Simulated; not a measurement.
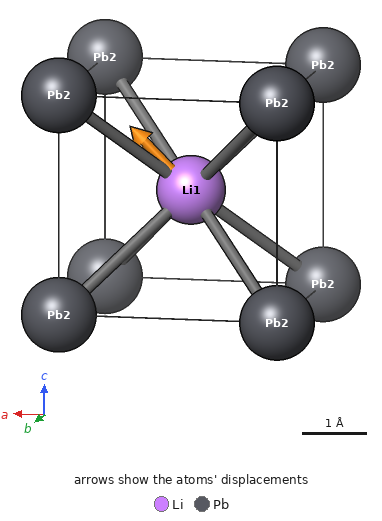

One vibrational mode of a crystal of LiPb at the zone centre. The orange arrows are the displacements of the atoms (eigenvector over the root of the mass), of arbitrary overall length and sign. Style: ball-and-stick. Shown: the conventional cell, from a free direction. Lengths and directions refer to the drawn axes.

All numbers below come from DFT PBEsol, scalar-relativistic, plane waves, PAW.

Input
```yaml
crystal:
  lattice:
    - [2.4870322296, 1.4358887272, 2.0307605541]
    - [-2.4870322296, 1.4358887272, 2.0307605541]
    - [0.0, -2.8717774545, 2.0307605541]
  atoms:
    - { symbol: Li, position: [0.5, 0.5, 0.5] }
    - { symbol: Pb, position: [0.0, 0.0, 0.0] }
basis:
  ecutwfc: 420
kpoints:
  mp_grid: { grid: [12, 12, 12] }
hamiltonian:
  xc: pbesol
scf:
  occupations: { method: fermi_dirac, width: 0.15 }
output:
  eigenvalues: true
phonons:
  method: dfpt
  eigenvectors: true
```

Run as
```bash
dft run input.yaml --threads 1 --pin off --max-ram 3072MiB --backend cpu --events-out ev --progress --plain --runs-dir out
```

The frequencies depend somewhat on the k-mesh and the smearing.

**Give the symmetry, activity and frequency of this mode.**

This is the T₁u mode (triply degenerate; one member of the set is drawn) at 7.64 THz, the only optical level, infrared-active by symmetry. The Pb atoms hardly move; the Li sublattice moves as a whole against them, along [1 0 1]; the kinetic energy is shared as Li 97 %, Pb 3 %. In this calculation the crystal has no gap, so free carriers would screen its infrared response.

A run of the PBEsol phonon calculation behind this took 1.7 min on one thread of Arm Neoverse V1, with a peak memory of 0.99 GiB. The host was shared with other jobs. The program was a development build.
